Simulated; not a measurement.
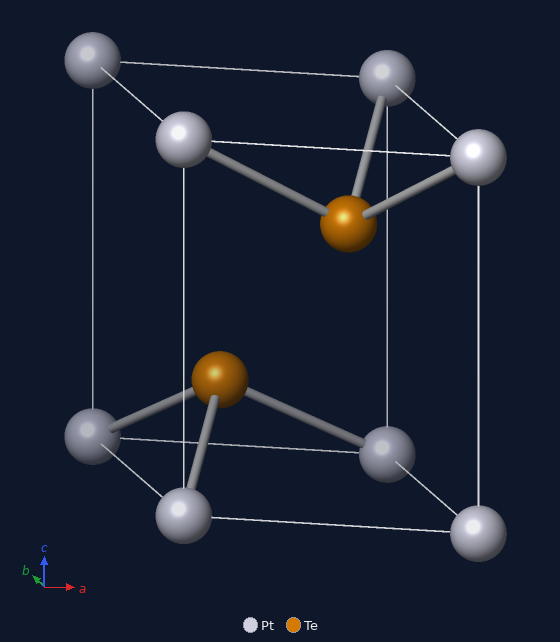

Structure drawing (ball-and-stick), viewed slightly off an axis. The wireframe shows the unit cell.

The bonds drawn are Pt–Te up to 3.25 Å (cut-off distances).

**What ratio of elements does the structure have?**

Te$_{2}$Pt. The cell holds 2 Te, 1 Pt, counting shared atoms by their share.

**To which atoms is each Te bonded?**

Three Pt in a trigonal pyramidal arrangement.

**Describe the bonded network.**

The contacts within bonding distance build Te2Pt layers parallel to (001).

**Which symmetric structure lies closest to this one?**

It is a distorted form of a primitive hexagonal structure, space group P-3m1 (No. 164) within 0.45 Å: cadmium iodide (CdI₂, 1T) type.

The cell started as a structure as deposited in the Crystallography Open Database. The cell was then strained or its atoms displaced on purpose. It was run through an electronic-structure code as a DFT input.

At this level of theory the cell isn't at rest (compressed, at 9 GPa and force components up to 1.7 eV/Å), so its distances can differ from those at equilibrium, the more so the softer the solid.

The PBE single point behind this (3 atoms in its input) took 32 s on one thread (processor not recorded). The program was a development build.
